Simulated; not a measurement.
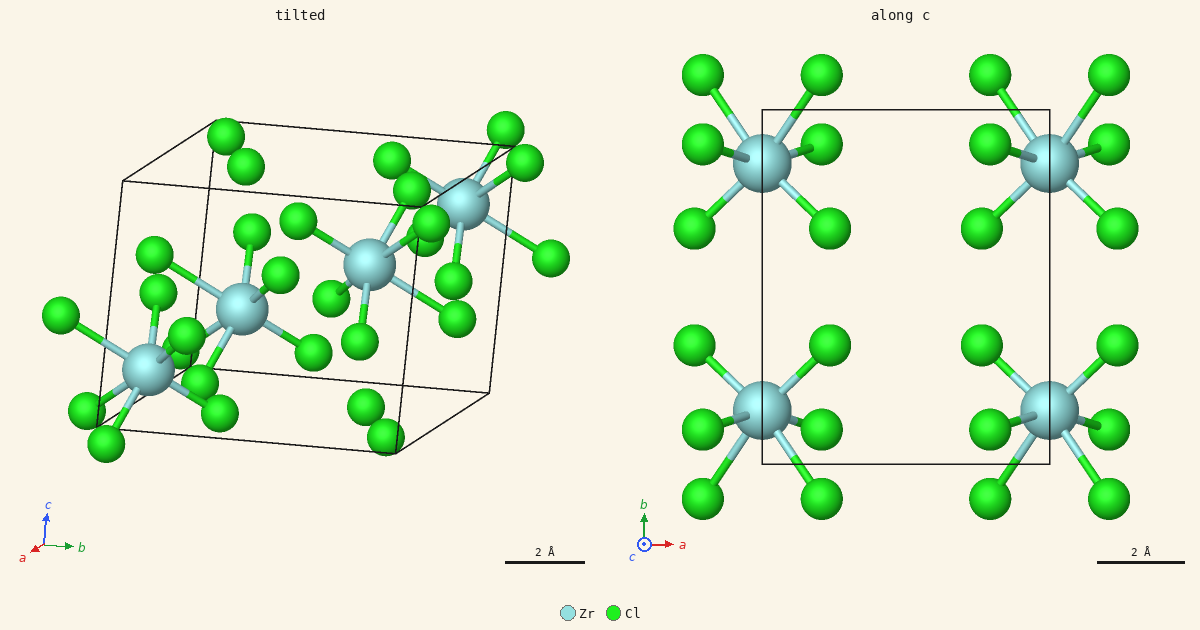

The figure gives a ball-and-stick picture of the atoms, viewed slightly off an axis and along the c axis. The frame is the conventional unit cell; atoms at its boundary are shown with their periodic copies. Some atoms of the next cells are drawn as well. Cell: a = 6.94 Å, b = 8.16 Å, c = 6.36 Å, α = 90.00°, β = 107.67°, γ = 90.00°.

The model was built from a structure as deposited in the Crystallography Open Database. Earlier steps of the study, as a rule a relaxation of our own, may have changed the cell and positions, so they can lie some per cent off the listed ones. It was the input of a calculation with the program.

Notes on the structure:

The structure is one of ZrCl₄. The atoms follow space group P2/c (No. 13); the Bravais lattice is primitive monoclinic. With Z = 2, the cell contains 2 Zr, 8 Cl. The Zr atoms are each bonded to six Cl in a distorted octahedral arrangement at about 2.3 to 2.7 Å. Cl takes two kinds of site: 4g with two Zr in a bent arrangement at about 2.5 to 2.7 Å; 4g with one Zr at about 2.3 Å. The bonds build ZrCl4 chains along [001].

Results below were computed with an electronic-structure code, DFT LDA, scalar-relativistic, plane waves, PAW; the settings were a kinetic-energy cutoff of 420 eV, k-points about 0.26 Å⁻¹ apart, Gaussian smearing of 0.02 eV, no spin polarisation.

Metal or not?

An insulator at this level, with a gap of 3.61 eV, indirect.

What are the atomic charges by Bader's partition?

Zr +2.25 e; Cl -0.61 to -0.51 e.

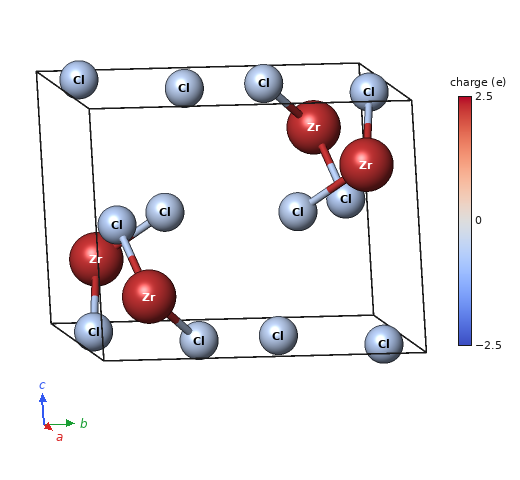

The atoms coloured by those charges. The run's cell of 10 atoms is drawn, so axes and origin can differ from the first picture.

Is the structure in equilibrium?

No. The largest force is 0.48 eV/Å, on Cl. The pressure is -2.6 GPa, so the cell would contract.

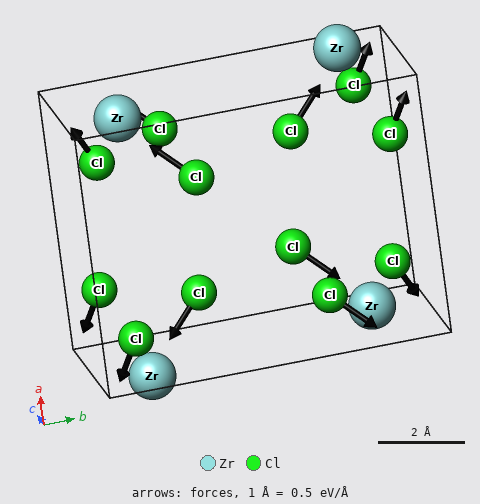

The forces as arrows. The run's cell of 10 atoms is drawn, so axes and origin can differ from the first picture.

The LDA single point behind this (10 atoms in its input) needed 8 min of wall time on one thread of AMD EPYC (Zen 3), with a peak memory of 1.7 GiB. Command: `dft run input.yaml --threads 1 --pin off --max-ram 2560MiB --backend cpu --events-out ev --progress --plain --runs-dir out`. The host was shared, so the time is rough. The program was a development build.
